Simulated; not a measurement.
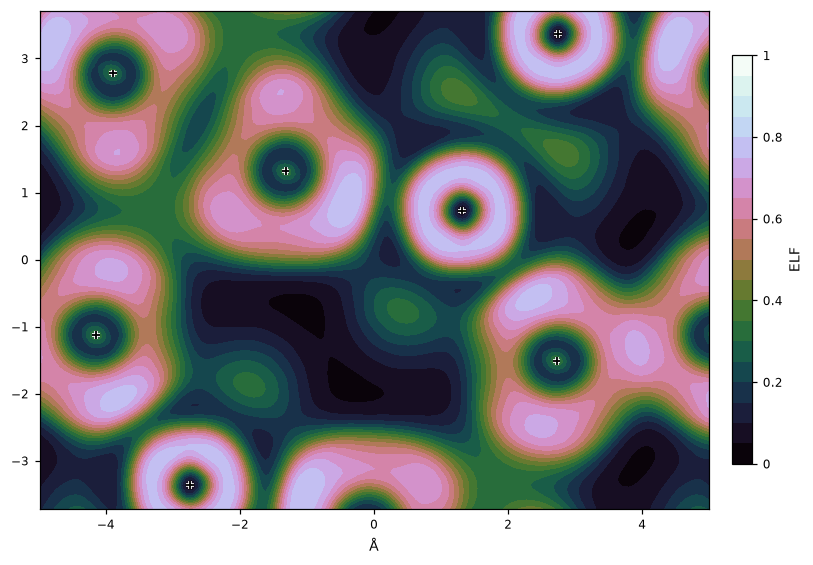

The electron localisation function on a plane through atoms (crosses mark nuclei in the plane).

Computed with an electronic-structure code, DFT LDA, scalar-relativistic, plane waves, PAW.

Candidates:
A. NbAs₂, a = 9.27 Å, b = 3.34 Å, c = 7.72 Å, α = 90.00°, β = 119.38°, γ = 90.00°. Space group C2/m.
B. SiO₂, a = 9.78 Å, b = 8.54 Å, c = 5.09 Å, α = 90.00°, β = 90.00°, γ = 90.00°. Space group Ima2.

Which system is this?

Candidate A: NbAs₂ on the (010) plane of the conventional cell, which holds Nb and As. Nb–As (2.65 Å): the ELF is about 0.50 at the midpoint. Nb–Nb (3.00 Å): the ELF is about 0.30 at the midpoint: no shared electron pair shows on this line.

Of two timed runs behind this (LDA cell relaxation), the shorter took 4.4 min of wall time and the longer 7.8 min, on 1 to 2 threads of Intel Xeon 6975P-C (Granite Rapids) or virtual AMD Turin (Zen 5). Shared hosts; development build.
